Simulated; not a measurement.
**Ti$_{5}$Al$_{15}$N: nudged elastic band (part 1 of 3)**

System: Ti$_{5}$Al$_{15}$N (defect cell, 21 atoms in the cell).
Method: DFT PBE, scalar-relativistic, plane waves, PAW, no spin polarisation.

The structure derives from a Materials Project entry. It belongs to a series of runs on one base structure; here: climbing-image band for the jump of N by 2.72 A. Figures and captions count atoms from 1; the log counts them from 0 in places.

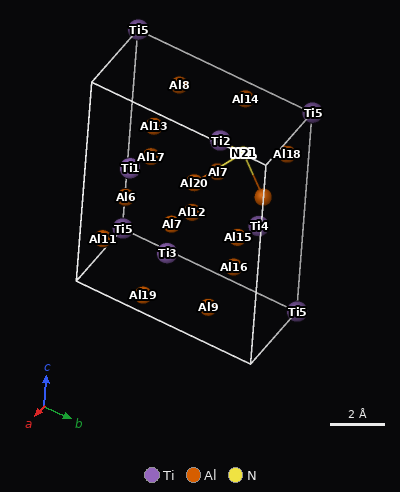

Figure 1. The input geometry (ball-and-stick view of the cell of the calculation, seen slightly off an axis; bonded neighbours outside the cell are drawn too; atoms are numbered from 1 in the order of the input). An atom can appear more than once, as a periodic image.

**Input file**
```yaml
crystal:
  lattice:
    - [-5.768020288, -1.9226734293, 4.3114047964]
    - [-1.9226734293, 5.768020288, -4.3114047964]
    - [1.9226734293, -5.768020288, -4.3114047964]
  atoms:
    - { symbol: Ti, position: [0.8038316885, 0.2034998213, 0.6006046352] }
    - { symbol: Ti, position: [0.3884325835, 0.5945055843, 0.7938121887] }
    - { symbol: Ti, position: [0.5962138927, 0.3967431001, 0.1997430345] }
    - { symbol: Ti, position: [0.1999401454, 0.799952962, 0.39993298] }
    - { symbol: Ti, position: [1.0117586055, 1.0054113711, 1.0062284422] }
    - { symbol: Al, position: [0.402348197, 0.0976950984, 0.3048198403] }
    - { symbol: Al, position: [-0.0022658954, 0.5024422054, 0.4954615216] }
    - { symbol: Al, position: [0.2000279993, 0.300047038, 0.90006702] }
    - { symbol: Al, position: [0.8020083984, 0.6958589033, 0.106535697] }
    - { symbol: Al, position: [0.5977362403, 0.9044458297, 0.6936811685] }
    - { symbol: Al, position: [0.7000049878, 0.0589602398, 0.1590743375] }
    - { symbol: Al, position: [0.2979345692, 0.4485451706, 0.3476827641] }
    - { symbol: Al, position: [0.4970257462, 0.2467132397, 0.748825758] }
    - { symbol: Al, position: [0.1021163094, 0.6497356688, 0.9506655603] }
    - { symbol: Al, position: [0.9030028604, 0.8517564693, 0.5496558292] }
    - { symbol: Al, position: [0.4971900411, 0.7483948859, 0.2504589399] }
    - { symbol: Al, position: [0.1020049373, 0.1514726129, 0.4522712758] }
    - { symbol: Al, position: [0.2980431757, 0.9502475048, 0.8495145703] }
    - { symbol: Al, position: [0.9028423108, 0.3533281762, 0.0512898601] }
    - { symbol: Al, position: [0.6999950122, 0.541098973, 0.6412099572] }
    - { symbol: "N", position: [0.7001356764, 0.7996170234, 0.8995636383] }
basis:
  ecutwfc: 420
  xc_grid: 2
kpoints:
  mp_grid: { grid: [4, 4, 4], shift: [0.5, 0.5, 0.5] }
hamiltonian:
  xc: pbe
scf:
  occupations: { method: gaussian, width: 0.1 }
output:
  forces: true
neb:
  images: 5
  f_tol: 0.05
  max_iterations: 70
  order_check: false
  final_atoms:
    - { symbol: Ti, position: [0.8006933956, 0.2060730008, 0.5945055843] }
    - { symbol: Ti, position: [0.400019982, 0.6000128166, 0.799952962] }
    - { symbol: Ti, position: [0.6028951861, 0.3996681328, 0.2034998213] }
    - { symbol: Ti, position: [0.1970000656, 0.8005292074, 0.3967431001] }
    - { symbol: Ti, position: [0.9991829289, 0.9936527655, 1.0054113711] }
    - { symbol: Al, position: [0.399980018, 0.1000190387, 0.300047038] }
    - { symbol: Al, position: [0.0069806839, 0.5047081008, 0.5024422054] }
    - { symbol: Al, position: [0.2107646613, 0.3067095895, 0.9044458297] }
    - { symbol: Al, position: [0.7928752581, 0.6953469014, 0.0976950984] }
    - { symbol: Al, position: [0.5893232063, 0.8938505049, 0.6958589033] }
    - { symbol: Al, position: [0.6992013371, 0.0494676756, 0.1514726129] }
    - { symbol: Al, position: [0.3020383161, 0.4504858654, 0.3533281762] }
    - { symbol: Al, position: [0.497935946, 0.2512048448, 0.7483948859] }
    - { symbol: Al, position: [0.1007329345, 0.6522043291, 0.9502475048] }
    - { symbol: Al, position: [0.8998890159, 0.8411039609, 0.541098973] }
    - { symbol: Al, position: [0.4978874817, 0.7496874935, 0.2467132397] }
    - { symbol: Al, position: [0.1008624065, 0.1506106014, 0.4485451706] }
    - { symbol: Al, position: [0.30210064, 0.9487536089, 0.8517564693] }
    - { symbol: Al, position: [0.8998859023, 0.358955252, 0.0589602398] }
    - { symbol: Al, position: [0.6990701085, 0.5476193594, 0.6497356688] }
    - { symbol: "N", position: [0.9000533851, 1.099481347, 0.7996170234] }
```

Launched with:
```bash
dft run input.yaml --threads 4 --pin off --max-ram 10240MiB --backend cpu --events-out ev --progress --plain --runs-dir out
```

**Log**
```
Warning: neb: disabling space-group detection — the band's intermediate images generally break the endpoint symmetry, so no spatial operation reduces the k-mesh or symmetrises the density, except that a semilocal band can use its path's symmetry ahead of convergence; time reversal is kept, so that k and −k are solved as one point where they differ and the mesh holds both, and exact exchange and, on two spinor components, a DFT+U term hold to it where the run has them: on two components no moment then forms, and a state that bears one, which a typed moment (crystal.atoms[].spin; refused beside efield: under a hybrid functional) reaches, can lie lower, under hf by electronvolts; crystal.symmetry.detect: false (a key that needs symmetry detection or time reversal refuses this as the deck is read) with time_reversal: false beside it drops time reversal too
Engine: dft, x86_64-unknown-linux-gnu
Pseudopotentials: kind: paw
Pseudopotential: Ti, paw, valence charge 12, recommended cutoff 420 eV (normal), Ti.paw
Pseudopotential: Al, paw, valence charge 3, recommended cutoff 420 eV (normal), Al.paw
Pseudopotential: N, paw, valence charge 5, recommended cutoff 420 eV (normal), N.paw
Functional definition: PBE
  parameter kappa = 0.804
  parameter beta = 0.06672455060314922
  exchange = pbe_x(kappa = kappa, mu = beta*pi^2/3)
  correlation = pbe_c(beta = beta)
parallel-image band execution: 4 concurrent image workers
NEB image 0
Crystal: 21 atoms, lattice volume = 318.757 Å³
Basis set: ecut = 420 eV, 6339 PW (Γ), exchange–correlation on 100×100×100 points (8 copies of the dense FFT grid, shifted against one another)
Bands: 76, of which v1, the nominal top of the filled ones, is band 55 counted from 1 (54 counted from 0)
Symmetry: 1 space group operations
k-points: 32 of 64 (time reversal used)
Non-local potential: Ti, projectors of the file, l = 0: 3, l = 1: 2, l = 2: 3, l = 3: 1
Non-local potential: Al, projectors of the file, l = 0: 2, l = 1: 2, l = 2: 1
Non-local potential: N, projectors of the file, l = 0: 2, l = 1: 2, l = 2: 1
PAW form: soft (Blöchl's): semilocal exchange-correlation on the pseudo side does not see the compensation charge
PAW one-centre angular grid: Ti, 590 points (default); XC on 64 Gauss nodes
PAW one-centre angular grid: Al, 110 points (default); XC on 64 Gauss nodes
PAW one-centre angular grid: N, 110 points (default); XC on 64 Gauss nodes
Initial density: superposition of atomic densities (neutral atoms: chi_scale 0, normalization atom), corrected by the library's trained network
Initial wavefunctions: pseudopotential atomic-orbital guess
Functional: x = pbe(κ = 0.804, μ = 0.2195149727645171), c = pbe(β = 0.06672455060314922)
SCF iter   1: F=—  HF=-20953.331704 eV  |F-HF|=—  |Δ(HF+E_count)|=         —  Δρ=3.88e-3  dr2=5.90e-2  ethr=1.77e-3  ⟨swp⟩=7.2  Hψ=11674  notcnv=0
preconditioner: auto → Kerker (q_TF=auto, 2.285 Å⁻¹)  [metal: Δε(μ)=0.021 eV  Ē_g=5.900 eV  σ=0.100 eV  W_gap=0.12  n_scr=54 (ndim 8)  ℏωp=17.4 eV  f_vac=0.000  D(μ)=7.23/eV (n_scr^D=42)]
SCF iter   2: F=—  HF=-20953.328685 eV  |F-HF|=—  |Δ(HF+E_count)|=   3.02e-3  Δρ=1.95e-3  dr2=1.65e-2  ethr=5.36e-5  ⟨swp⟩=1.2  Hψ=2824  notcnv=0  defer=2
SCF iter   3: F=—  HF=-20953.326547 eV  |F-HF|=—  |Δ(HF+E_count)|=   2.14e-3  Δρ=4.87e-4  dr2=1.33e-3  ethr=1.50e-5  ⟨swp⟩=2.2  Hψ=2818  notcnv=0  defer=2
SCF iter   4: F=—  HF=-20953.326279 eV  |F-HF|=—  |Δ(HF+E_count)|=   2.67e-4  Δρ=1.05e-4  dr2=7.06e-5  ethr=1.21e-6  ⟨swp⟩=2.2  Hψ=2896  notcnv=0  defer=2
SCF iter   5: F=—  HF=-20953.326295 eV  |F-HF|=—  |Δ(HF+E_count)|=   1.54e-5  Δρ=3.18e-5  dr2=3.67e-6  ethr=6.42e-8  ⟨swp⟩=2.1  Hψ=3038  notcnv=0  defer=2
SCF iter   6: F=—  HF=-20953.326294 eV  |F-HF|=—  |Δ(HF+E_count)|=   7.90e-7  Δρ=6.78e-6  dr2=1.96e-7  ethr=3.33e-9  ⟨swp⟩=2.0  Hψ=3155  notcnv=0  defer=2
SCF iter   7: F=-20953.326294 eV  HF=-20953.326294 eV  |F-HF|=2.24e-9  |Δ(HF+E_count)|=   3.19e-8  Δρ=1.24e-6  dr2=4.02e-9  ethr=9.09e-11  ⟨swp⟩=4.0  Hψ=6457  notcnv=0
SCF 1 converged in 7 iterations: F = -20953.326294 eV  dr2 = 4.02e-9
  greatest PAW one-centre occupation: 0.999 electrons in one spin orbital (limit 2), on the Ti atom at site 4 (counted from 0), in its partial waves of l = 0
NSCF: frozen V_eff on 32 k-points
NEB image 6
SCF iter   1: F=—  HF=-20953.331606 eV  |F-HF|=—  |Δ(HF+E_count)|=         —  Δρ=3.88e-3  dr2=5.91e-2  ethr=1.77e-3  ⟨swp⟩=7.2  Hψ=11695  notcnv=0
SCF iter   2: F=—  HF=-20953.328685 eV  |F-HF|=—  |Δ(HF+E_count)|=   2.92e-3  Δρ=1.95e-3  dr2=1.64e-2  ethr=5.37e-5  ⟨swp⟩=1.2  Hψ=2826  notcnv=0  defer=2
SCF iter   3: F=—  HF=-20953.326547 eV  |F-HF|=—  |Δ(HF+E_count)|=   2.14e-3  Δρ=4.87e-4  dr2=1.34e-3  ethr=1.49e-5  ⟨swp⟩=2.2  Hψ=2818  notcnv=0  defer=2
SCF iter   4: F=—  HF=-20953.326279 eV  |F-HF|=—  |Δ(HF+E_count)|=   2.67e-4  Δρ=1.05e-4  dr2=7.12e-5  ethr=1.22e-6  ⟨swp⟩=2.2  Hψ=2896  notcnv=0  defer=2
SCF iter   5: F=—  HF=-20953.326295 eV  |F-HF|=—  |Δ(HF+E_count)|=   1.53e-5  Δρ=3.18e-5  dr2=3.66e-6  ethr=6.47e-8  ⟨swp⟩=2.1  Hψ=3039  notcnv=0  defer=2
SCF iter   6: F=—  HF=-20953.326294 eV  |F-HF|=—  |Δ(HF+E_count)|=   7.89e-7  Δρ=6.82e-6  dr2=1.98e-7  ethr=3.33e-9  ⟨swp⟩=2.0  Hψ=3155  notcnv=0  defer=2
SCF iter   7: F=-20953.326294 eV  HF=-20953.326294 eV  |F-HF|=2.31e-9  |Δ(HF+E_count)|=   3.24e-8  Δρ=1.26e-6  dr2=4.14e-9  ethr=9.09e-11  ⟨swp⟩=4.0  Hψ=6462  notcnv=0
SCF 2 converged in 7 iterations: F = -20953.326294 eV  dr2 = 4.14e-9
[... from here on the iterations of each SCF are left out, up to the last one ...]
NSCF: frozen V_eff on 32 k-points
NEB end point (image 0): max|allowed force component| = 1.268e-2 eV/Å (the criterion of neb.relax_end_points is 1.000e-2)
NEB end point (image 6): max|allowed force component| = 1.268e-2 eV/Å (the criterion of neb.relax_end_points is 1.000e-2)
NEB image 1
preconditioner: auto → Kerker (q_TF=auto, 2.285 Å⁻¹)  [metal: Δε(μ)=0.013 eV  Ē_g=5.930 eV  σ=0.100 eV  W_gap=0.07  n_scr=54 (ndim 8)  ℏωp=17.4 eV  f_vac=0.000  D(μ)=8.12/eV (n_scr^D=54)]
SCF 3 converged in 7 iterations: F = -20951.633124 eV  dr2 = 7.67e-9
NEB image 2
preconditioner: auto → Kerker (q_TF=auto, 2.285 Å⁻¹)  [metal: Δε(μ)=0.001 eV  Ē_g=5.955 eV  σ=0.100 eV  W_gap=0.00  n_scr=54 (ndim 8)  ℏωp=17.4 eV  f_vac=0.000  D(μ)=8.44/eV (n_scr^D=54)]
SCF 4 converged in 7 iterations: F = -20946.939228 eV  dr2 = 3.16e-8
NEB image 3
preconditioner: auto → Kerker (q_TF=auto, 2.285 Å⁻¹)  [metal: Δε(μ)=0.027 eV  Ē_g=5.936 eV  σ=0.100 eV  W_gap=0.15  n_scr=54 (ndim 8)  ℏωp=17.4 eV  f_vac=0.000  D(μ)=10.80/eV (n_scr^D=78)]
SCF 5 converged in 7 iterations: F = -20943.555938 eV  dr2 = 3.95e-8
NEB image 4
preconditioner: auto → Kerker (q_TF=auto, 2.285 Å⁻¹)  [metal: Δε(μ)=0.018 eV  Ē_g=5.958 eV  σ=0.100 eV  W_gap=0.10  n_scr=54 (ndim 8)  ℏωp=17.4 eV  f_vac=0.000  D(μ)=8.54/eV (n_scr^D=54)]
SCF 6 converged in 7 iterations: F = -20946.928455 eV  dr2 = 2.58e-8
NEB image 5
preconditioner: auto → Kerker (q_TF=auto, 2.285 Å⁻¹)  [metal: Δε(μ)=0.014 eV  Ē_g=5.929 eV  σ=0.100 eV  W_gap=0.08  n_scr=54 (ndim 8)  ℏωp=17.4 eV  f_vac=0.000  D(μ)=7.99/eV (n_scr^D=54)]
SCF 7 converged in 7 iterations: F = -20951.602013 eV  dr2 = 6.93e-9
NEB iter   1: max|band force component| = 1.693e1 eV/Å  barrier→ = 9.7704 eV  barrier← = 9.7704 eV  Δτ_max = 0.2000 Å  (49 SCF iters)
NEB image 1
Initial density: handed on by an earlier stage of this run
Initial wavefunctions: those handed on with the density
preconditioner: auto → Kerker (q_TF=auto, 2.285 Å⁻¹)  [metal: Δε(μ)=0.011 eV  Ē_g=5.890 eV  σ=0.100 eV  W_gap=0.06  n_scr=54 (ndim 8)  ℏωp=17.4 eV  f_vac=0.000  D(μ)=8.17/eV (n_scr^D=54)]
SCF 8 converged in 7 iterations: F = -20952.251628 eV  dr2 = 1.25e-8
NEB image 2
preconditioner: auto → Kerker (q_TF=auto, 2.285 Å⁻¹)  [metal: Δε(μ)=0.036 eV  Ē_g=5.837 eV  σ=0.100 eV  W_gap=0.20  n_scr=54 (ndim 8)  ℏωp=17.4 eV  f_vac=0.000  D(μ)=8.51/eV (n_scr^D=54)]
SCF 9 converged in 8 iterations: F = -20949.848776 eV  dr2 = 9.16e-9
NEB image 3
preconditioner: auto → Kerker (q_TF=auto, 2.285 Å⁻¹)  [metal: Δε(μ)=0.036 eV  Ē_g=5.786 eV  σ=0.100 eV  W_gap=0.20  n_scr=54 (ndim 8)  ℏωp=17.4 eV  f_vac=0.000  D(μ)=8.18/eV (n_scr^D=54)]
SCF 10 converged in 8 iterations: F = -20948.291325 eV  dr2 = 3.07e-8
NEB image 4
preconditioner: auto → Kerker (q_TF=auto, 2.285 Å⁻¹)  [metal: Δε(μ)=0.008 eV  Ē_g=5.835 eV  σ=0.100 eV  W_gap=0.04  n_scr=54 (ndim 8)  ℏωp=17.4 eV  f_vac=0.000  D(μ)=8.74/eV (n_scr^D=54)]
SCF 11 converged in 8 iterations: F = -20949.851995 eV  dr2 = 9.12e-9
NEB image 5
preconditioner: auto → Kerker (q_TF=auto, 2.285 Å⁻¹)  [metal: Δε(μ)=0.011 eV  Ē_g=5.889 eV  σ=0.100 eV  W_gap=0.06  n_scr=54 (ndim 8)  ℏωp=17.4 eV  f_vac=0.000  D(μ)=7.82/eV (n_scr^D=54)]
SCF 12 converged in 7 iterations: F = -20952.249207 eV  dr2 = 2.44e-8
NEB iter   2: max|band force component| = 7.563e0 eV/Å  barrier→ = 5.0350 eV  barrier← = 5.0350 eV  Δτ_max = 0.2000 Å  (38 SCF iters)
[... from here on the SCF iterations and repeated set-up lines of each step are left out, up to the last step ...]
NEB image 1
SCF 13 converged in 7 iterations: F = -20952.548463 eV  dr2 = 1.12e-8
NEB image 2
SCF 14 converged in 7 iterations: F = -20950.951125 eV  dr2 = 1.99e-8
NEB image 3
SCF 15 converged in 7 iterations: F = -20950.125431 eV  dr2 = 8.52e-8
NEB image 4
SCF 16 converged in 7 iterations: F = -20950.989727 eV  dr2 = 1.99e-8
NEB image 5
SCF 17 converged in 7 iterations: F = -20952.562286 eV  dr2 = 2.62e-8
NEB iter   3: max|band force component| = 2.955e0 eV/Å  barrier→ = 3.2009 eV  barrier← = 3.2009 eV  Δτ_max = 0.0922 Å  (35 SCF iters)
NEB image 1
SCF 18 converged in 6 iterations: F = -20952.595258 eV  dr2 = 6.11e-8
NEB image 2
SCF 19 converged in 7 iterations: F = -20951.168563 eV  dr2 = 1.27e-8
NEB image 3
SCF 20 converged in 7 iterations: F = -20950.464933 eV  dr2 = 2.21e-8
NEB image 4
SCF 21 converged in 7 iterations: F = -20951.229735 eV  dr2 = 1.01e-8
NEB image 5
SCF 22 converged in 6 iterations: F = -20952.616416 eV  dr2 = 5.77e-8
NEB iter   4: max|band force component| = 9.921e-1 eV/Å  barrier→ = 2.8614 eV  barrier← = 2.8614 eV  Δτ_max = 0.0615 Å  (33 SCF iters)
NEB image 1
SCF 23 converged in 6 iterations: F = -20952.594098 eV  dr2 = 1.90e-8
NEB image 2
SCF 24 converged in 6 iterations: F = -20951.194548 eV  dr2 = 6.35e-8
NEB image 3
SCF 25 converged in 7 iterations: F = -20950.519572 eV  dr2 = 7.67e-9
NEB image 4
SCF 26 converged in 6 iterations: F = -20951.272656 eV  dr2 = 7.57e-8
NEB image 5
SCF 27 converged in 6 iterations: F = -20952.626991 eV  dr2 = 1.53e-8
NEB iter   5: max|band force component| = 1.915e-1 eV/Å  barrier→ = 2.8067 eV  barrier← = 2.8067 eV  CI = image 3  Δτ_max = 0.0224 Å  (31 SCF iters)
NEB image 1
SCF 28 converged in 6 iterations: F = -20952.612810 eV  dr2 = 1.43e-9
NEB image 2
SCF 29 converged in 6 iterations: F = -20951.234943 eV  dr2 = 5.16e-9
NEB image 3
SCF 30 converged in 6 iterations: F = -20950.523948 eV  dr2 = 1.60e-8
NEB image 4
SCF 31 converged in 6 iterations: F = -20951.242982 eV  dr2 = 1.58e-8
NEB image 5
SCF 32 converged in 6 iterations: F = -20952.612488 eV  dr2 = 4.06e-9
NEB iter   6: max|band force component| = 9.345e-2 eV/Å  barrier→ = 2.8023 eV  barrier← = 2.8023 eV  CI = image 3  Δτ_max = 0.0100 Å  (30 SCF iters)
NEB image 1
SCF 33 converged in 6 iterations: F = -20952.614553 eV  dr2 = 2.40e-10
NEB image 2
SCF 34 converged in 6 iterations: F = -20951.237142 eV  dr2 = 4.56e-10
NEB image 3
SCF 35 converged in 6 iterations: F = -20950.525631 eV  dr2 = 5.39e-10
NEB image 4
SCF 36 converged in 6 iterations: F = -20951.243822 eV  dr2 = 6.29e-10
NEB image 5
SCF 37 converged in 6 iterations: F = -20952.612559 eV  dr2 = 5.59e-10
NEB iter   7: max|band force component| = 1.405e-1 eV/Å  barrier→ = 2.8007 eV  barrier← = 2.8007 eV  CI = image 3  Δτ_max = 0.0050 Å  (30 SCF iters)
NEB image 1
SCF 38 converged in 6 iterations: F = -20952.615962 eV  dr2 = 6.92e-11
NEB image 2
SCF 39 converged in 6 iterations: F = -20951.239248 eV  dr2 = 1.34e-10
NEB image 3
SCF 40 converged in 6 iterations: F = -20950.526446 eV  dr2 = 4.42e-11
NEB image 4
SCF 41 converged in 6 iterations: F = -20951.243831 eV  dr2 = 9.61e-11
NEB image 5
SCF 42 converged in 6 iterations: F = -20952.612208 eV  dr2 = 8.65e-11
NEB iter   8: max|band force component| = 1.632e-1 eV/Å  barrier→ = 2.7998 eV  barrier← = 2.7998 eV  CI = image 3  Δτ_max = 0.0100 Å  (30 SCF iters)
NEB image 1
SCF 43 converged in 6 iterations: F = -20952.616443 eV  dr2 = 2.17e-10
NEB image 2
SCF 44 converged in 6 iterations: F = -20951.241566 eV  dr2 = 1.93e-10
NEB image 3
SCF 45 converged in 6 iterations: F = -20950.528368 eV  dr2 = 1.71e-10
NEB image 4
SCF 46 converged in 6 iterations: F = -20951.244299 eV  dr2 = 1.84e-10
```

Cost: the PBE path search behind this (21 atoms in its input) took 47 min of wall time on 4 threads of Intel Xeon Platinum 8259CL (Skylake/Cascade Lake), with a peak memory of 3.7 GiB. The host was shared with other jobs. The program was a development build.
